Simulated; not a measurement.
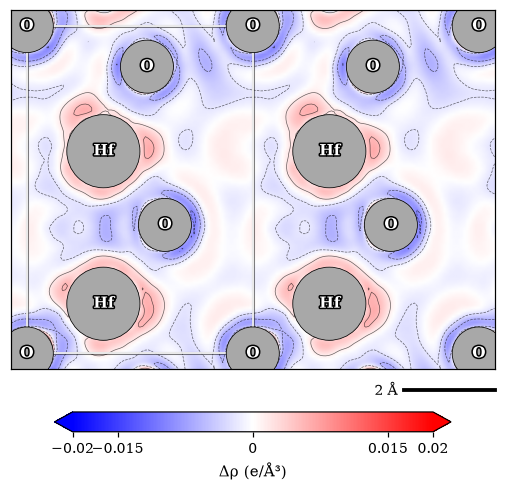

HfO2. Difference of the valence pseudo-densities of two functionals at the same geometry, on the (101) plane of the calculation cell: one of BLYP and RPBE less the other.

Space group Pca2₁; a structure from a database of computed crystals, not necessarily the ambient phase.

Both computed with an electronic-structure code (plane waves, PAW), on the same k-point mesh. Grey discs cover the atomic cores.

```
Hf O
1.0
     5.21946    0.00000    0.00000
     0.00000    5.00476    0.00000
     0.00000    0.00000    5.03269
Hf O
4 8
Direct
  0.96699 0.73252 0.74144
  0.53301 0.73252 0.24144
  0.46699 0.26748 0.74144
  0.03301 0.26748 0.24144
  0.63213 0.92865 0.87927
  0.86787 0.92865 0.37927
  0.23395 0.53988 0.49229
  0.26605 0.53988 0.99229
  0.76605 0.46012 0.99229
  0.73395 0.46012 0.49229
  0.13213 0.07135 0.87927
  0.36787 0.07135 0.37927
```

> Which was subtracted from which, and what does the map show?

It is BLYP less RPBE. Against RPBE, BLYP gives less density around O (−0.006 e/Å³ on average at 0.7 Å from the nucleus).

Wall times with 12 atoms in the input: BLYP band structure, 42 s; RPBE band structure, 44 s. They ran on 4 threads of Arm Neoverse V2. This isn't a like-for-like benchmark. The hosts were shared, and the program was a development build.
